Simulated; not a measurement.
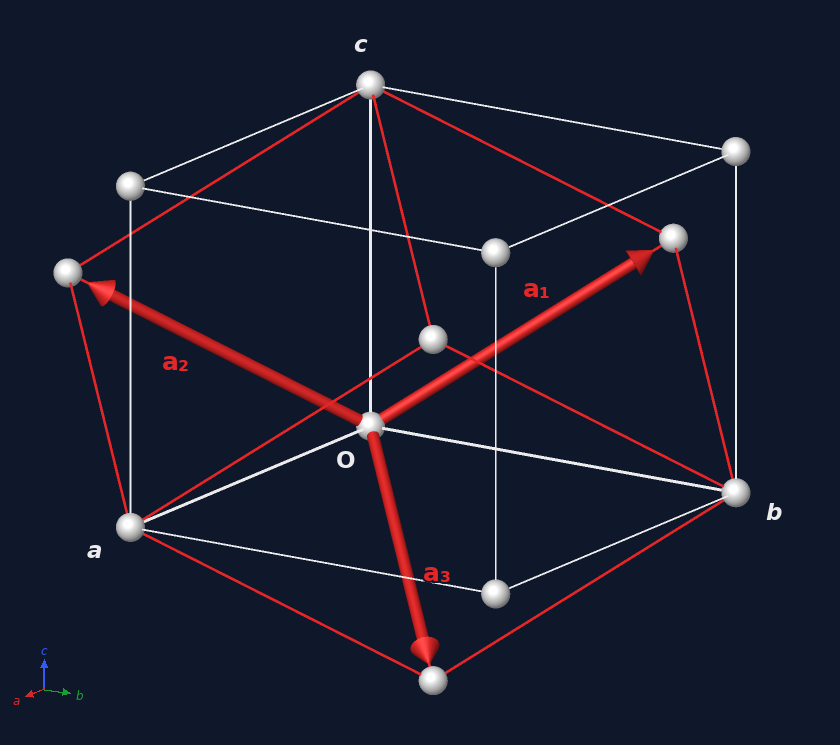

For Ta2Co, coordinates from a relaxation at fixed volume with DFT PBE, scalar-relativistic, plane waves, PAW: the conventional cell (thin) and a primitive cell (coloured, vectors a₁, a₂, a₃), with the lattice points alone. Symmetry computed with spglib at a tolerance of 0.002 Å; standard conventional cell.

a = 6.003 Å, b = 6.003 Å, c = 4.876 Å, α = 90.00°, β = 90.00°, γ = 90.00°.

Question: What is the centring, and how are the primitive vectors built?

Answer: I, body-centred tetragonal, with lattice points at (0, 0, 0), (1/2, 1/2, 1/2). a₁ = −1/2 a + 1/2 b + 1/2 c; a₂ = 1/2 a − 1/2 b + 1/2 c; a₃ = 1/2 a + 1/2 b − 1/2 c.

Question: Give the primitive cell's size and content.

Answer: Edges 4.895, 4.895, 4.895 Å; angles 104.36°, 104.36°, 120.26°; volume 87.85 Å³, 1/2 of the conventional cell; 6 of its 12 atoms.

The PBE fixed-volume relaxation behind this (6 atoms in its input) took 69 s of wall time on one thread of Intel Xeon Platinum 8488C (Sapphire Rapids). The host was shared, and the program was a development build.
